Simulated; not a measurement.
System: substitution (removed S, added P) in WS₂.

The given structure:
```yaml
crystal:
  lattice:
    - [3.15410, 0.00000, 0.00000]
    - [-1.57700, 2.73150, 0.00000]
    - [0.00000, 0.00000, 12.14480]
  atoms:
    - { symbol: W, position: [0.33333, 0.66667, 0.75000] }
    - { symbol: W, position: [0.66667, 0.33333, 0.25000] }
    - { symbol: S, position: [0.33333, 0.66667, 0.12030] }
    - { symbol: S, position: [0.66667, 0.33333, 0.62030] }
    - { symbol: S, position: [0.33333, 0.66667, 0.37970] }
    - { symbol: S, position: [0.66667, 0.33333, 0.87970] }
```

Calculation: charge states of a point defect in a periodic supercell, each relaxed, energies over the elements' standard states with the Fermi level at the host's valence band top, point-charge and potential alignment terms added, no band filling term, levels over that top; plane waves with PAW datasets; energies extrapolated to zero smearing. Level: PBE with D3(BJ), allowed.

host atoms in supercell 42; wave cutoff 420 eV; k mesh 2×2×2; occupations Gaussian; smearing width 0.01 eV; k shift (0, 0, 0) (mesh steps); start displacement 0 Å; defect kind substitution; removed element S; added element P; defect place (0.3333, 0.6667, 0.1203) (fraction of the host cell vector); host gap 0.884 eV; static dielectric xx yy zz (14.17, 14.17, 6.65).

Describe the result: the formation energy of each charge state against the Fermi level.

The stable charge changes at 0.12 eV (0/−1) above the valence band top. Of the charges run, the lowest is 0 at the valence band top, −1 at mid-gap and −1 at the conduction band bottom, 0.88 eV higher. With the Fermi level at mid-gap the formation energy is 1.3 eV against the elements' standard states.

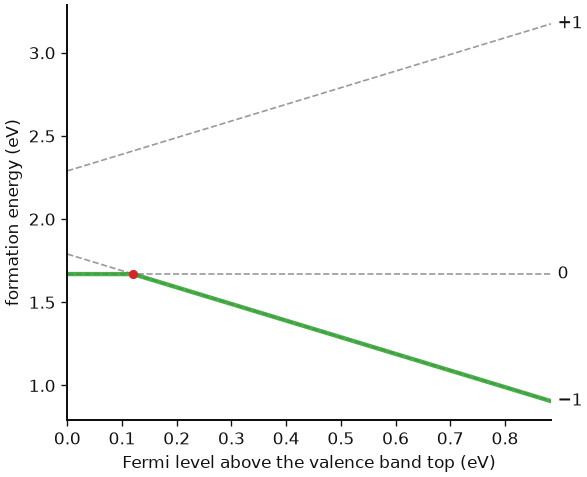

The thick line follows the lowest charge state; the axis spans the host's computed gap.

Caveats: charged cell in a neutralising background; coarse k mesh; fractional moment from partly filled bands; narrow smearing for a metal; potential alignment in doubt; small supercell; symmetry that the supercell leaves at the site kept.

Wall time of the runs with 42 atoms in the input: PBE+D3(BJ) single point, 20 s; PBE+D3(BJ) relaxation (3 runs), 80 s to 3.4 min each. They ran on 4 threads of Arm Neoverse V1. Launch command: `dft run input.yaml --threads 4 --pin off --max-ram 6144MiB --backend cpu --events-out ev --progress --plain --runs-dir out`. Each time covers all that its run computed. The machines were shared, so the times are rough. The program was a development build.
